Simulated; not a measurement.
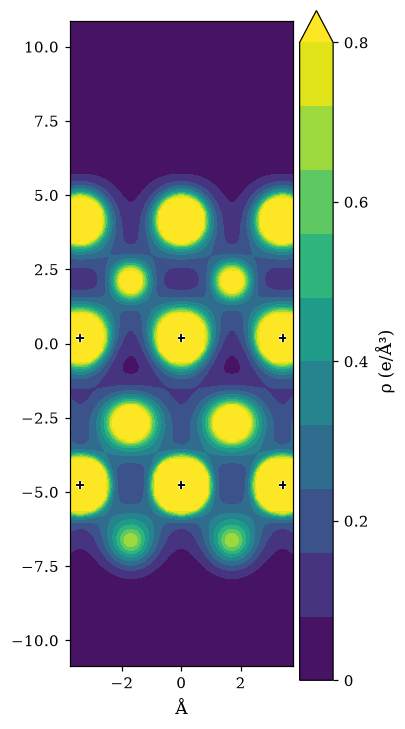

The valence pseudo-density on a plane through atoms (crosses mark nuclei in the plane).

Computed with DFT PBE, scalar-relativistic, plane waves, PAW.

Candidates:
A. Ti, a = 4.67 Å, b = 4.67 Å, c = 2.81 Å, α = 90.00°, β = 90.00°, γ = 120.00°. Space group P6/mmm; a structure from a database of computed crystals, not necessarily the ambient phase; changed on purpose from its base cell (biaxial strain in the a-b plane, c and atoms relaxed: +2.0 %); computed pressure about −3 GPa in this cell; computed without spin polarisation.
B. NbAs₂ (slab), a = 3.41 Å, b = 5.02 Å, c = 28.32 Å, α = 90.00°, β = 90.00°, γ = 109.87°. Not relaxed (largest force component 0.6 eV/Å).

Which system is this?

Candidate B: NbAs₂ on the (010) plane of the calculation cell, a cut from vacuum to vacuum, which holds Nb and As.

Wall time of the runs: PBE cell relaxation (3 atoms), 53 s; PBE single point (12 atoms), 5.1 min. They ran on one thread of Intel Xeon Platinum 8375C (Ice Lake). This isn't a like-for-like benchmark. The hosts were shared with other jobs. The program was a development build.
